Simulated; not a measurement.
System: Al2CdS4.

```
Al Cd S
1.0
     5.59584    0.00000    0.00000
     0.00000    5.59584    0.00000
     0.00000    0.00000   10.16940
Al Cd S
4 2 8
Direct
  0.00000 0.50000 0.25000
  0.50000 0.00000 0.75000
  0.00000 0.00000 0.50000
  0.50000 0.50000 0.00000
  0.00000 0.00000 0.00000
  0.50000 0.50000 0.50000
  0.77978 0.23610 0.36611
  0.27978 0.73610 0.86611
  0.22022 0.76390 0.36611
  0.72022 0.26390 0.86611
  0.23610 0.22022 0.63389
  0.73610 0.72022 0.13389
  0.26390 0.27978 0.13389
  0.76390 0.77978 0.63389
```

Space group I-4; a cell that goes back to a database of computed crystals (as listed there, or changed since), not necessarily the ambient phase; started from the database structure prototype, which need not be the ambient phase.

Computed with DFT, PBE with spin-orbit coupling, plane waves, PAW.

Q: Predict the valence pseudo-density and electron localisation function between the atoms.

A: Al–S (2.26 Å): the density is about 0.6 e/Å³ at the midpoint; the ELF peaks at about 0.90 in the valence shell of S, 1.0 Å from its nucleus, and is about 0.90 at the midpoint.
Cd–S (2.55 Å): ρ is about 0.4 e/Å³ halfway; the ELF peaks at about 0.90 in the valence shell of S, 0.8 Å from its nucleus, and is about 0.35 at the midpoint.

Q: Does the calculation give a band gap?

A: It is gapped, with a Kohn–Sham gap of 2.8 eV at the computed k-points, an upper bound to the gap of this method.

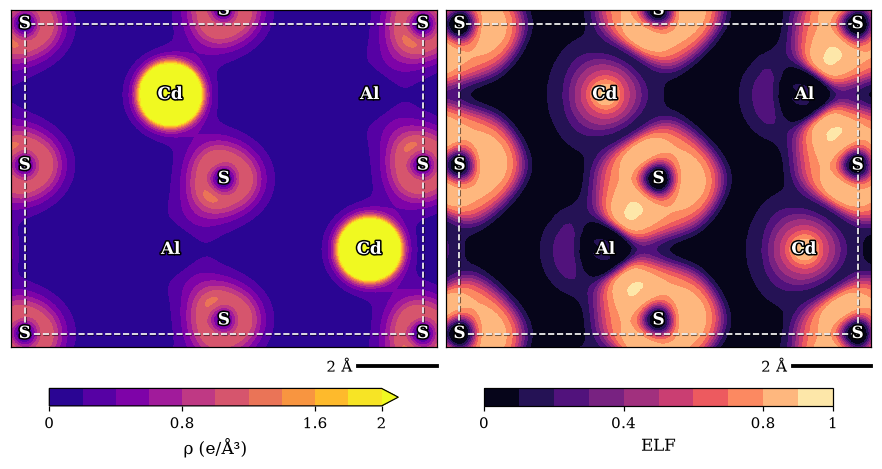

Computed valence pseudo-density and electron localisation function on the (11̄0) plane of the conventional cell, in this order. 

Core electrons are frozen (PAW), and the valence fields are smoothed inside the atomic spheres.

Timing: the run behind this (7 atoms in its input) needed 45 s on one NVIDIA H100 GPU, with 2 threads of AMD EPYC 7R13 (Zen 3). The host was shared, and the program was a development build.
